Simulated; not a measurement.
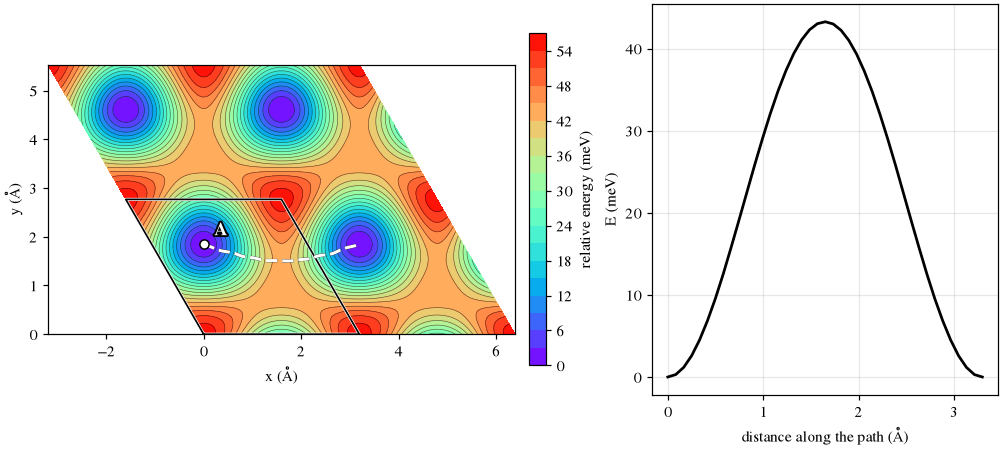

Au on a GaN(111) slab cut from the F-43m phase, its upper half relaxed before the scan (16 atoms of substrate and one adsorbate in a 2 × 2 cell). 
- Au is moved over the surface cell at a fixed height above a rigid substrate; the origin of the map has the adsorbate above N9; the height is held at 3.30 Å.
- Places are given modulo a cell vector. The map is drawn in real space over the plane of the surface.
- Grid: 6 × 6 points; 10 points were computed and 26 follow by symmetry.
- Places are given in fractions of the 1 × 1 surface cell.
- All energies are given in meV relative to the lowest grid point.
- At a fixed height the lowest place need not be the adsorption site.
- Method: DFT PBE+D3(BJ), scalar-relativistic, plane waves, PAW. Settings: cutoff 420 eV, k-mesh 6×6×1, gaussian smearing 0.05 eV, spin-polarised.

Drawn: filled contours, a line along the lowest path, the outline of one cell of the 2 × 2 shown, the energy along the path at the right, the start A. Between grid points the surface is interpolated.

**Describe the path and its barrier.**

The easiest path leads from the well at the top site over a surface Ga atom, (2/6, 4/6) of the cell vectors to its copy one period on. Its highest point lies about 43 meV above the bottom of the first well on the interpolated surface, at about (0.77, 0.54) of the cell vectors. This is the barrier on the constrained surface; relaxing the other coordinates would change it.

PAW datasets: the set soft_1.

Run time: the run behind this (17 atoms in its input) needed 39 min on 4 threads of Arm Neoverse N1. The command was `dft run input.yaml --threads 4 --pin off --max-ram 12288MiB --backend cpu --events-out ev --progress --plain --runs-dir out`. The host was shared, so the time is rough. The program was a development build.
